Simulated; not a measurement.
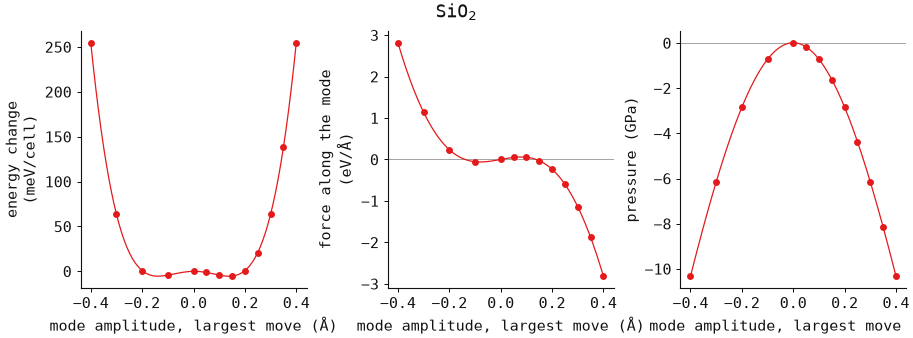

The picture above shows the energy change, force along the mode and pressure against mode amplitude for SiO₂, space group P6_422 (No. 181).

Cell as given: a = 5.105 Å, b = 5.105 Å, c = 5.585 Å, α = 90.00°, β = 90.00°, γ = 120.00°; 9 atoms.

Computed with an electronic-structure code: a normal mode of the cell frozen into a crystal at growing amplitude, by plane-wave density functional theory with PAW datasets, free energies less that of the undisturbed cell, pressure positive in compression; scalar-relativistic. Level: PBE, no spin polarisation.

wave cutoff 420 eV; k mesh 6×6×4; occupations Gaussian; smearing width 0.05 eV; k shift (0, 0, 0) (mesh steps); start relaxed.

The points at mode amplitude −0.3, −0.1, 0.2 and 0.4 follow from computed ones by symmetry.

The numbers behind the figure:

```tsv
mode amplitude, largest move (Å)	energy change (meV/cell)	force along the mode (eV/Å)	pressure (GPa)
-0.40	254.7	2.82	-10.3
-0.30	63.6	1.14	-6.2
-0.20	0.8	0.24	-2.8
-0.10	-4.2	-0.05	-0.7
0.00	0.0	0.00	0.0
0.05	-1.3	0.05	-0.2
0.10	-4.2	0.05	-0.7
0.15	-5.3	-0.03	-1.6
0.20	0.8	-0.24	-2.8
0.25	20.9	-0.60	-4.4
0.30	63.6	-1.14	-6.2
0.35	138.2	-1.88	-8.2
0.40	254.7	-2.82	-10.3
```

Timing: 9 of the runs behind this (PBE single point; inputs of 9 atoms) needed 3.9 to 5.6 s of wall time each (median 4 s), on 2 threads of Arm Neoverse V2. Launch command: `dft run input.yaml --threads 2 --pin off --max-ram 5120MiB --backend cpu --events-out ev --progress --plain --runs-dir out`. The hosts were shared, and the program was a development build.
